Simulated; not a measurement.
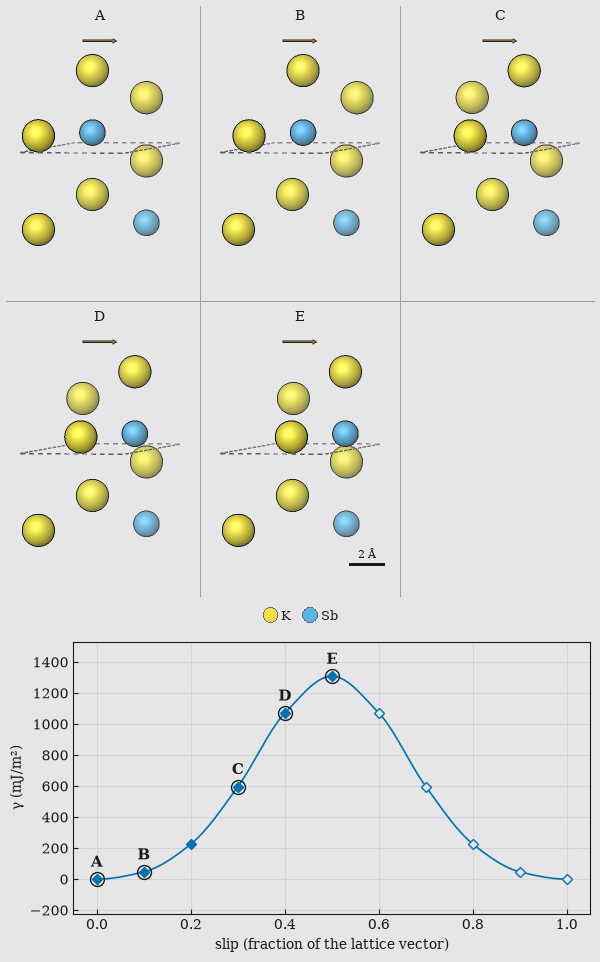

A scan of crystalline K₃Sb (P6_3/mmc): the crystal above a cut along the (0 0 1) plane of the conventional cell (between a plane of K below and one of K/Sb above, 1.84 Å apart) is slid rigidly by fractions of an in-plane lattice vector 6.12 Å long (a generalised stacking fault). One cut stands in each cell, which starts 10.9 Å high; nothing is relaxed, and the dashed outline marks the cut, the arrow on top the direction of slip. The lettered frames are marked on the plot. Hollow markers are points alike by symmetry, not computed again. The picture is a spheres-only view of the layers on both sides of the cut, seen from the side, nearly along the cut plane.

These are results of DFT PBE, scalar-relativistic, plane waves, PAW, not measurements. Set-up: plane-wave cutoff 420 eV; k-point mesh 6 × 6 × 3; occupations gaussian; smearing width 0.03 eV; no spin polarisation. Energies (free energies at the smearing named) are counted from the relaxed crystal.

### Describe the profile.

The curve starts and ends at zero, since a full lattice vector restores the crystal. Its highest computed point is 1308 mJ/m² at slip 0.50, which the unstable stacking-fault energy of this rigid path equals or slightly exceeds. No local minimum shows among the points, so there is no metastable fault on this line. The path is symmetric about half-way. Relaxation across the fault would lower the values.

Timing: 6 of the runs behind this (PBE single point; inputs of 8 atoms) took 9.1 to 51 s of wall time each (median 36 s), on 2 threads of Arm Neoverse V2. Launch command: `dft run input.yaml --threads 2 --pin off --max-ram 5120MiB --backend cpu --events-out ev --progress --plain --runs-dir out`. The hosts were shared, so the times are rough. The program was a development build.
